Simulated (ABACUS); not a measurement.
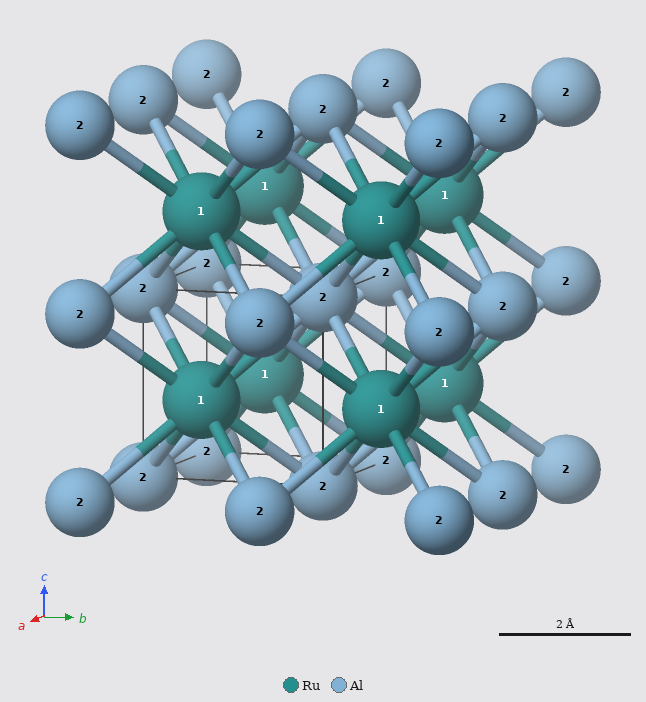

Figure 1. The structure (ball-and-stick view of the cell of the calculation, repeated 2 × 2 × 2, seen slightly off an axis; atoms are numbered from 1 in the order of the input). Near neighbours in the crystal (not all of them lie inside the picture): Ru has 8 Al at 2.54 Å; Al has 8 Ru at 2.54 Å.

# Run report: AlRu, single-point calculation at one volume of an equation of state (part 1 of 2)

System: AlRu (Pm-3m, 2 atoms in the cell).
Method: Kohn-Sham DFT of a periodic cell, PBE, PseudoDojo NC SR 0.4.1 PBE standard, no spin polarisation (ABACUS 3.10.1).

The structure derives from an entry of the Crystallography Open Database. It belongs to a series of runs on one base structure; here: volume scaled by 0.94.

**Log**
```
ABACUS v3.10.1

               Atomic-orbital Based Ab-initio Computation at UStc

 ------------------------------------------------------------------------------------

 READING GENERAL INFORMATION
                           global_out_dir = OUT.AlRu/
                           global_in_card = INPUT
                               pseudo_dir = ./
                              orbital_dir =
                                    DSIZE = 4
                                    GSIZE = 1

 READING UNITCELL INFORMATION
                                    ntype = 2
                  lattice constant (Bohr) = 1.88973
              lattice constant (Angstrom) = 1

 READING ATOM TYPE 1
                               atom label = Ru
                      L=0, number of zeta = 1
                      L=1, number of zeta = 1
                      L=2, number of zeta = 1
             number of atom for this type = 1

 READING ATOM TYPE 2
                               atom label = Al
                      L=0, number of zeta = 1
                      L=1, number of zeta = 1
                      L=2, number of zeta = 1
             number of atom for this type = 1

                        TOTAL ATOM NUMBER = 2
DIRECT COORDINATES
    atom                   x                   y                   z     mag                  vx                  vy                  vz
taud_Ru1            0.5000000000        0.5000000000        0.5000000000  0.0000        0.0000000000        0.0000000000        0.0000000000
taud_Al1            0.0000000000        0.0000000000        0.0000000000  0.0000        0.0000000000        0.0000000000        0.0000000000

                          Volume (Bohr^3) = 169.838
                             Volume (A^3) = 25.1674

 Lattice vectors: (Cartesian coordinate: in unit of a_0)
             +2.93053                  +0                  +0
                   +0            +2.93053                  +0
                   +0                  +0            +2.93053
 Reciprocal vectors: (Cartesian coordinate: in unit of 2 pi/a_0)
            +0.341235                  -0                  +0
                   -0           +0.341235                  -0
                   +0                  -0           +0.341235
 The esolver type has been set to : ksdft_pw

                PAO radial cut off (Bohr) = 10

 Read in pseudopotential file is Ru.upf
                     pseudopotential type = NC
          exchange-correlation functional = PBE
                 nonlocal core correction = 1
                        valence electrons = 16
                                     lmax = 2
                           number of zeta = 4
                     number of projectors = 6
                           L of projector = 0
                           L of projector = 0
                           L of projector = 1
                           L of projector = 1
                           L of projector = 2
                           L of projector = 2
                PAO radial cut off (Bohr) = 10

 Read in pseudopotential file is Al.upf
                     pseudopotential type = NC
          exchange-correlation functional = PBE
                 nonlocal core correction = 1
                        valence electrons = 3
                                     lmax = 2
                           number of zeta = 2
                     number of projectors = 6
                           L of projector = 0
                           L of projector = 0
                           L of projector = 1
                           L of projector = 1
                           L of projector = 2
                           L of projector = 2
     initial pseudo atomic orbital number = 14

 SETUP THE ELECTRONS NUMBER
            electron number of element Ru = 16
      total electron number of element Ru = 16
            electron number of element Al = 3
      total electron number of element Al = 3
            AUTOSET number of electrons:  = 19
                           occupied bands = 10
                                   NBANDS = 14
                                   NLOCAL = 18

%%%%%%%%%%%%%%%%%%%%%%%%%%%%%%%%%%%%%%%%%%%%%%%%%%%%%%%%%%%%%%%%%%%%%%%%%%%%%%%%%%%%%%%%%%%%%%%%%%%%%%%%%%
 Warning: the number of valence electrons in pseudopotential > 8 for Ru: [Kr] 4d7 5s1
 Pseudopotentials with additional electrons can yield (more) accurate outcomes, but may be less efficient.
 If you're confident that your chosen pseudopotential is appropriate, you can safely ignore this warning.
%%%%%%%%%%%%%%%%%%%%%%%%%%%%%%%%%%%%%%%%%%%%%%%%%%%%%%%%%%%%%%%%%%%%%%%%%%%%%%%%%%%%%%%%%%%%%%%%%%%%%%%%%%

 SETUP THE PLANE WAVE BASIS
 energy cutoff for charge/potential (unit:Ry) = 336
            fft grid for charge/potential = [ 36, 36, 36 ]
                        fft grid division = [ 1, 1, 1 ]
        big fft grid for charge/potential = [ 36, 36, 36 ]
                                     nbxx = 46656
                                     nrxx = 46656

 SETUP PLANE WAVES FOR CHARGE/POTENTIAL
                    number of plane waves = 17773
                         number of sticks = 829

 PARALLEL PW FOR CHARGE/POTENTIAL
     PROC   COLUMNS(POT)             PW
        1            829          17773
 --------------- sum -------------------
        1            829          17773
                            number of |g| = 220
                                  max |g| = 30.3912
                                  min |g| = 0

----------- Double Check Mixing Parameters Begin ------------
mixing_type: broyden
mixing_beta: 0.7
mixing_gg0: 1
mixing_gg0_min: 0.1
mixing_ndim: 8
----------- Double Check Mixing Parameters End ------------

 LATTICE VECTORS: (CARTESIAN COORDINATE: IN UNIT OF A0)
             +2.93053                  +0                  +0
                   +0            +2.93053                  +0
                   +0                  +0            +2.93053
                       right hand lattice = 1
                                   NORM_A = 2.93053
                                   NORM_B = 2.93053
                                   NORM_C = 2.93053
                           ALPHA (DEGREE) = 90
                           BETA  (DEGREE) = 90
                           GAMMA (DEGREE) = 90

 The lattice vectors have been changed (STRU_SIMPLE.cif)

(for optimal symmetric configuration:)
                             BRAVAIS TYPE = 1
                     BRAVAIS LATTICE NAME = 01. Cubic P (simple)
                                    ibrav = 1
                                    IBRAV = 1
                                  BRAVAIS = SIMPLE CUBIC
                       LATTICE CONSTANT A = 2.93053
Original cell was already a primitive cell.
                        ROTATION MATRICES = 48
              PURE POINT GROUP OPERATIONS = 48
                   SPACE GROUP OPERATIONS = 48
                              POINT GROUP = O_h
               POINT GROUP IN SPACE GROUP = O_h

 SETUP K-POINTS
                                    nspin = 1
                   Input type of k points = Monkhorst-Pack(Gamma)
                                   nkstot = 729
                       right hand lattice = 1
(for reciprocal lattice: )
                             BRAVAIS TYPE = 1
                     BRAVAIS LATTICE NAME = 01. Cubic P (simple)
                                    ibrav = 1
                       right hand lattice = 1
(for k-lattice: )
                             BRAVAIS TYPE = 1
                     BRAVAIS LATTICE NAME = 01. Cubic P (simple)
                                    ibrav = 1
                       right hand lattice = 1
                        ROTATION MATRICES = 48
                               nkstot_ibz = 35
K-POINTS REDUCTION ACCORDING TO SYMMETRY
     IBZ    DIRECT_X    DIRECT_Y    DIRECT_Z  WEIGHT  ibz2bz
       1  0.00000000  0.00000000  0.00000000  0.0014       0
       2  0.11111111  0.00000000  0.00000000  0.0082       1
       3  0.22222222  0.00000000  0.00000000  0.0082       2
       4  0.33333333  0.00000000  0.00000000  0.0082       3
       5  0.44444444  0.00000000  0.00000000  0.0082       4
       6  0.11111111  0.11111111  0.00000000  0.0165      10
       7  0.22222222  0.11111111  0.00000000  0.0329      11
       8  0.33333333  0.11111111  0.00000000  0.0329      12
       9  0.44444444  0.11111111  0.00000000  0.0329      13
      10  0.22222222  0.22222222  0.00000000  0.0165      20
      11  0.33333333  0.22222222  0.00000000  0.0329      21
      12  0.44444444  0.22222222  0.00000000  0.0329      22
      13  0.33333333  0.33333333  0.00000000  0.0165      30
      14  0.44444444  0.33333333  0.00000000  0.0329      31
      15  0.44444444  0.44444444  0.00000000  0.0165      40
      16  0.11111111  0.11111111  0.11111111  0.0110      91
      17  0.22222222  0.11111111  0.11111111  0.0329      92
      18  0.33333333  0.11111111  0.11111111  0.0329      93
      19  0.11111111  0.11111111  0.44444444  0.0329      94
      20  0.22222222  0.22222222  0.11111111  0.0329     101
      21  0.33333333  0.11111111  0.22222222  0.0658     102
      22  0.44444444  0.22222222  0.11111111  0.0658     103
      23  0.33333333  0.11111111  0.33333333  0.0329     111
      24  0.44444444  0.33333333  0.11111111  0.0658     112
      25  0.44444444  0.44444444  0.11111111  0.0329     121
      26  0.22222222  0.22222222  0.22222222  0.0110     182
      27  0.22222222  0.22222222  0.33333333  0.0329     183
      28  0.44444444  0.22222222  0.22222222  0.0329     184
      29  0.33333333  0.33333333  0.22222222  0.0329     192
      30  0.44444444  0.33333333  0.22222222  0.0658     193
[... 5 further k points ...]

                               nkstot now = 35
[... K-POINTS DIRECT COORDINATES: 35 rows ...]

           k-point number in this process = 9
       minimum distributed K point number = 8
[... stars of the k points ...]

[... K-POINTS CARTESIAN COORDINATES: 9 rows ...]

[... K-POINTS DIRECT COORDINATES: 9 rows ...]

 SETUP PLANE WAVES FOR WAVE FUNCTIONS
     energy cutoff for wavefunc (unit:Ry) = 84
              fft grid for wave functions = [ 36, 36, 36 ]
                    number of plane waves = 2553
                         number of sticks = 225

 PARALLEL PW FOR WAVE FUNCTIONS
     PROC   COLUMNS(POT)             PW
        1            225           2553
 --------------- sum -------------------
        1            225           2553

 SETUP NONLOCAL PSEUDOPOTENTIALS IN PLANE WAVE BASIS
 Ru non-local projectors:
 projector 1 L=0
 projector 2 L=0
 projector 3 L=1
 projector 4 L=1
 projector 5 L=2
 projector 6 L=2
 Al non-local projectors:
 projector 1 L=0
 projector 2 L=0
 projector 3 L=1
 projector 4 L=1
 projector 5 L=2
 projector 6 L=2
      TOTAL NUMBER OF NONLOCAL PROJECTORS = 36

 Init Non-Local PseudoPotential table :
 Init Non-Local-Pseudopotential done.

                                     npwx = 2214

 Make real space PAO into reciprocal space.
       max mesh points in Pseudopotential = 1001
     dq(describe PAO in reciprocal space) = 0.01
                                    max q = 1104

 number of pseudo atomic orbitals for Ru is 4
WARNING: norm of atomic wavefunction # 3 of atomic type Ru is 0.999995, renormalized
WARNING: norm of atomic wavefunction # 4 of atomic type Ru is 0.999648, renormalized

 number of pseudo atomic orbitals for Al is 2
WARNING: norm of atomic wavefunction # 1 of atomic type Al is 0.99999, renormalized
WARNING: norm of atomic wavefunction # 2 of atomic type Al is 0.998797, renormalized

 -------------------------------------------
 SELF-CONSISTENT
 -------------------------------------------
                                 init_chg = atomic

 PW ALGORITHM --------------- ION=   1  ELEC=   1--------------------------------

 Density error is 0.192865187648
                          Error Threshold = 0.01
----------------------------------------------------------
     Energy           Rydberg                 eV
----------------------------------------------------------
 E_KohnSham     -206.7995406140      -2813.6520961323
 E_Harris       -211.5708352605      -2878.5688901620
 E_Fermi        1.3429761744         18.2721282497
----------------------------------------------------------

 PW ALGORITHM --------------- ION=   1  ELEC=   2--------------------------------

 Density error is 0.306384558841
                          Error Threshold = 0.00101507993499
```

Command: `OMP_NUM_THREADS=1 mpirun -np 4 abacus > log`.
